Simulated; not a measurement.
```cif
data_structure
_symmetry_space_group_name_H-M 'P 1'
_symmetry_Int_Tables_number 1
_cell_length_a 4.7527
_cell_length_b 4.7527
_cell_length_c 4.9669
_cell_angle_alpha 90.000
_cell_angle_beta 90.000
_cell_angle_gamma 90.000
_cell_volume 112.19
loop_
_atom_site_label
_atom_site_type_symbol
_atom_site_fract_x
_atom_site_fract_y
_atom_site_fract_z
_atom_site_occupancy
La1 La 0.00000 0.00000 0.00000 1
Mg1 Mg 0.50000 0.00000 0.50000 1
Mg2 Mg 0.50000 0.50000 0.00000 1
Mg3 Mg 0.00000 0.50000 0.50000 1
```

Space group P4/mmm; a cell that goes back to a database of computed crystals (as listed there, or changed since), not necessarily the ambient phase; started from the LaMg3 prototype, which need not be the ambient phase; computed without spin polarisation.

The calculation used an electronic-structure code, DFT r2SCAN, scalar-relativistic, plane waves, PAW.

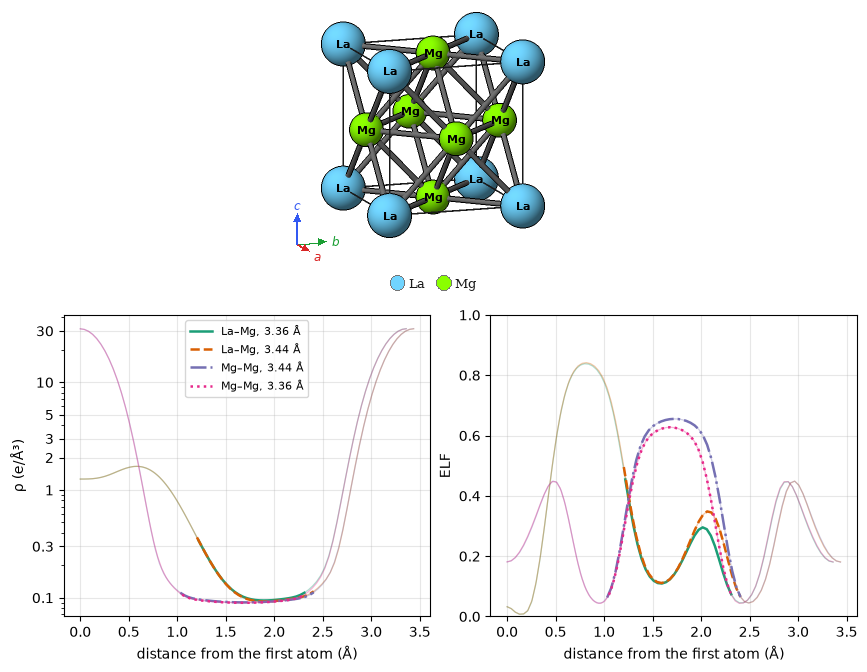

LaMg₃. Valence pseudo-density and ELF along straight lines between neighbouring atoms. Thin, pale parts lie inside the atomic spheres. The structure is drawn too.

In a PAW calculation such maps are meaningful between the atoms, not at the nuclei.

### Compare the contacts.

La–Mg (3.36 Å): ρ at the midpoint is about 0.1 e/Å³; the ELF is about 0.10 at the midpoint; no shared electron pair shows on this line.
La–Mg (3.44 Å): the density is about 0.1 e/Å³ at the midpoint; the ELF is about 0.15 at the midpoint (no shared electron pair shows on this line).
Mg–Mg (3.44 Å): ρ is about 0.09 e/Å³ halfway; the ELF peaks at about 0.65 between the atoms.
Mg–Mg (3.36 Å): ρ at the midpoint is about 0.09 e/Å³; the ELF peaks at about 0.65 between the atoms.

Time and hardware: the r2SCAN single point behind this (4 atoms in its input) took 18 s on 4 threads of Arm Neoverse V1, with a peak memory of 0.74 GiB. Launch command: `dft run input.yaml --threads 4 --pin off --max-ram 9216MiB --backend cpu --events-out ev --progress --plain --runs-dir out`. The host was shared with other jobs. The program was a development build.
